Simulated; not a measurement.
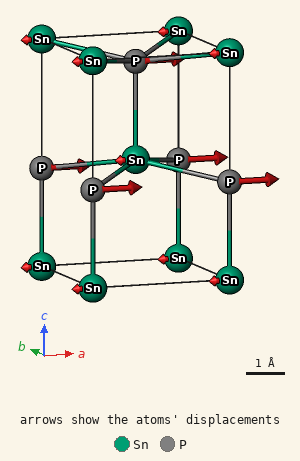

One vibrational mode of a crystal of SnP at the zone centre. The red arrows are the displacements of the atoms (eigenvector over the root of the mass), of arbitrary overall length and sign. Style: ball-and-stick. Shown: the conventional cell (2 times the calculation's cell), slightly off an axis. Lengths and directions refer to the drawn axes.

Computed with DFT PBE, scalar-relativistic, plane waves, PAW.

Input
```yaml
crystal:
  lattice:
    - [-1.9341448397, 1.9341448397, 3.0513943491]
    - [1.9341448397, -1.9341448397, 3.0513943491]
    - [1.9341448397, 1.9341448397, -3.0513943491]
  atoms:
    - { symbol: Sn, position: [-0.0019404834, -0.0019404834, 0.0] }
    - { symbol: P, position: [0.4299404834, 0.4299404834, 0.0] }
basis:
  ecutwfc: 420
kpoints:
  mp_grid: { grid: [20, 20, 20] }
hamiltonian:
  xc: pbe
scf:
  occupations: { method: fermi_dirac, width: 0.15 }
output:
  eigenvalues: true
phonons:
  method: dfpt
  eigenvectors: true
```

Command:
```bash
dft run input.yaml --threads 1 --pin off --max-ram 2560MiB --backend cpu --events-out ev --progress --plain --runs-dir out
```

The frequencies depend somewhat on the k-mesh and the smearing.

Question: What mode is this, and where does it lie in the spectrum?

Answer: This is the E mode (doubly degenerate; one member of the set is drawn) at 187 cm⁻¹, the lowest optical level, infrared- and Raman-active by symmetry. The P sublattice moves against the Sn sublattice, along a; the kinetic energy is shared as P 79 %, Sn 21 %. The crystal is a metal, so free carriers screen the infrared response.

Timing: the PBE phonon run behind this needed 9.7 min (wall time) on one thread of Intel Xeon at 2.7 GHz, with a peak memory of 2 GiB. The host was shared with other jobs. The program was a development build.
